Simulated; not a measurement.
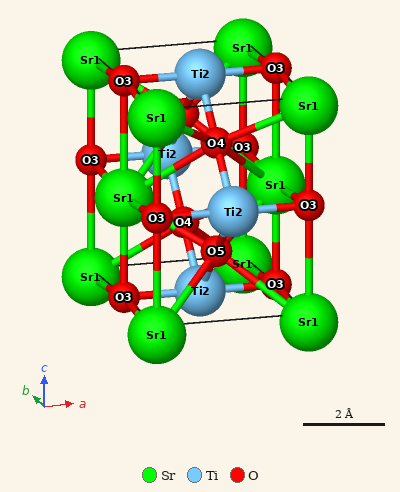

The structure (ball-and-stick view of the cell 2 times as large as that of the calculation, set on its symmetry axes, seen slightly off an axis; atoms are numbered from 1 in the order of the input).

# SrTiO3: a failed or faulty run and its cure

System: SrTiO3 (5 atoms in the cell).
Method of run 1: DFT, PBE, plane waves, PAW.

The structure derives from an entry of the Crystallography Open Database. Text and figures count atoms from 1; the logs count them from 0 in places.

The input, run 1:
```yaml
crystal:
  lattice:
    - [3.9364035669, 0.0, 0.0]
    - [0.0, 3.9364035669, 0.0]
    - [0.0, 0.0, 3.9364035669]
  atoms:
    - { symbol: Sr, position: [0.0, -0.0404173564, -0.0404173564] }
    - { symbol: Ti, position: [0.5, 0.5, 0.5] }
    - { symbol: O, position: [0.0, 0.5, 0.5] }
    - { symbol: O, position: [0.5, 0.0, 0.5] }
    - { symbol: O, position: [0.5, 0.5, 0.0] }
basis:
  ecutwfc: 420
kpoints:
  mp_grid: { grid: [8, 8, 8] }
hamiltonian:
  xc: pbe
scf:
  occupations: { method: gaussian, width: 0.05 }
  max_iter: 100
output:
  forces: true
  eigenvalues: true
  stress: true
magnetization:
  spin_polarized: many
```

Launched with:
```bash
dft run input.yaml --threads 1 --pin off --max-ram 2560MiB --backend cpu --events-out ev --progress --plain --runs-dir out
```

Hardware: 1 thread of Intel Xeon @ 2.50GHz (Skylake/Cascade Lake), 32 GiB of memory available, shared host.

Output (run 1):
```
Error: YAML parse error: error: line 26 column 19: invalid boolean (strict mode expects true/false)
  --> <input>:26:19
   |
24 |   stress: true
25 | magnetization:
26 |   spin_polarized: many
   |                   ^ invalid boolean (strict mode expects true/false)
```

Diagnose this run and give a change of the input that cures it.

Answer. A setting was made wrong on purpose: a value of the wrong type (`magnetization.spin_polarized`). The program refused the input: “YAML parse error: error: line 26 column 19: invalid boolean (strict mode expects true/false) --> <input>:26:19 | 24 | stress: true 25 | magnetization: 26 | spin_polarized: many | ^ invalid boolean (strict mode expects true/false)”

A run of the same system that converges differs from this input as follows (lines with − go, lines with + come):
```diff
-  max_iter: 100
-magnetization:
-  spin_polarized: many
```

Output, shortened to warnings, some set-up lines, iterations and results (run 2):
```
Basis set: ecut = 420 eV, 1213 PW (Γ), exchange–correlation on 54×54×54 points (8 copies of the dense FFT grid, shifted against one another)
Symmetry: 4 space group operations
k-points: 105 of 512 (time reversal used)
Initial density: superposition of atomic densities (neutral atoms: chi_scale 0, normalization atom), corrected by the library's trained network
[...]
SCF iter   1: F=—  HF=-7754.397043 eV  |F-HF|=—  |Δ(HF+E_count)|=         —  Δρ=2.00e-3  dr2=1.75e-3  ethr=1.77e-3  ⟨swp⟩=7.2  Hψ=13854  notcnv=0
SCF iter   2: F=—  HF=-7754.399607 eV  |F-HF|=—  |Δ(HF+E_count)|=   2.56e-3  Δρ=9.27e-4  dr2=3.15e-4  ethr=4.38e-6  ⟨swp⟩=3.1  Hψ=5276  notcnv=0  defer=1
SCF iter   3: F=—  HF=-7754.399728 eV  |F-HF|=—  |Δ(HF+E_count)|=   1.21e-4  Δρ=2.14e-4  dr2=3.01e-5  ethr=7.88e-7  ⟨swp⟩=2.7  Hψ=3858  notcnv=0  defer=1
SCF iter   4: F=—  HF=-7754.399066 eV  |F-HF|=—  |Δ(HF+E_count)|=   6.62e-4  Δρ=6.71e-5  dr2=4.04e-6  ethr=7.52e-8  ⟨swp⟩=2.0  Hψ=4492  notcnv=0  defer=1
SCF iter   5: F=—  HF=-7754.399066 eV  |F-HF|=—  |Δ(HF+E_count)|=   2.65e-7  Δρ=2.33e-5  dr2=5.15e-7  ethr=1.01e-8  ⟨swp⟩=2.2  Hψ=3104  notcnv=0  defer=1
SCF iter   6: F=-7754.399066 eV  HF=-7754.399066 eV  |F-HF|=1.99e-8  |Δ(HF+E_count)|=   4.44e-8  Δρ=6.70e-6  dr2=3.95e-8  ethr=2.50e-10  ⟨swp⟩=9.2  Hψ=12941  notcnv=0
SCF 1 converged in 6 iterations: F = -7754.399066 eV  dr2 = 3.95e-8
SCF converged after 6 iterations
Free energy (F): -7754.399066 eV
Harris-Foulkes:  -7754.399066 eV  (|F-HF|=1.99e-8)
Internal energy: -7754.399066 eV  (E = F + TS)
E sigma→0 (E₀):  -7754.399066 eV
Fermi energy:    10.537296 eV
--- Per-component energies (eV) ---
  E_band       = -218.791318
  E_kinetic    = 1046.521488
  E_local      = -2429.626435  (includes V_loc(G=0)·N_el)
  E_nonlocal   = 347.958269
  E_hartree    = 851.052751
  E_xc         = -496.147917
  E_vxc        = -571.804212  (∫ρ·V_xc dr)
  E_paw        = -4213.451477  (= ΣΔE_a)
  E_vpaw       = -313.950425  (= ΣTr[D̂ρ^β])
  E_aug_tail   = 0.007466  (compensation charges beyond the density's cutoff)
  E_ewald      = -2860.713212
  E_smearing   = -0.000000  (= −TS)
  E_closure    = 0.000000  (closes the sum)
  Σ components = -7754.399066   (vs F -7754.399066, Δ=0.00e0)
--- Forces (eV/Å), atoms counted from 1 ---
  atom   1  Sr     0.00000000     0.59534878     0.59534878
  atom   2  Ti     0.00000000    -0.46117515    -0.46117515
  atom   3  O      0.00000000     0.00506590     0.00506590
  atom   4  O      0.00000000    -0.18588405     0.04660018
  atom   5  O      0.00000000     0.04660018    -0.18588405
  max |Σ_I F_I| component: 4.43e-5 eV/Å
--- Stress (GPa, compression-positive) ---
        1.215861       0.000000       0.000000
        0.000000       1.109544       1.249402
        0.000000       1.249402       1.109544
  P = ⅓ Tr σ = 1.1450 GPa (11.450 kbar)
```

The two runs side by side:

```csv
quantity,run 1,run 2
outcome,refused,converged
free energy per atom (eV),–,−1550.8798
gap on the mesh (eV),–,1.82
pressure (GPa),–,1.14
volume per atom (Å³),–,12.20
largest force (eV/Å),–,0.842
SCF iterations,–,6
irreducible k-points,–,105
plane waves at Γ,–,1213
```
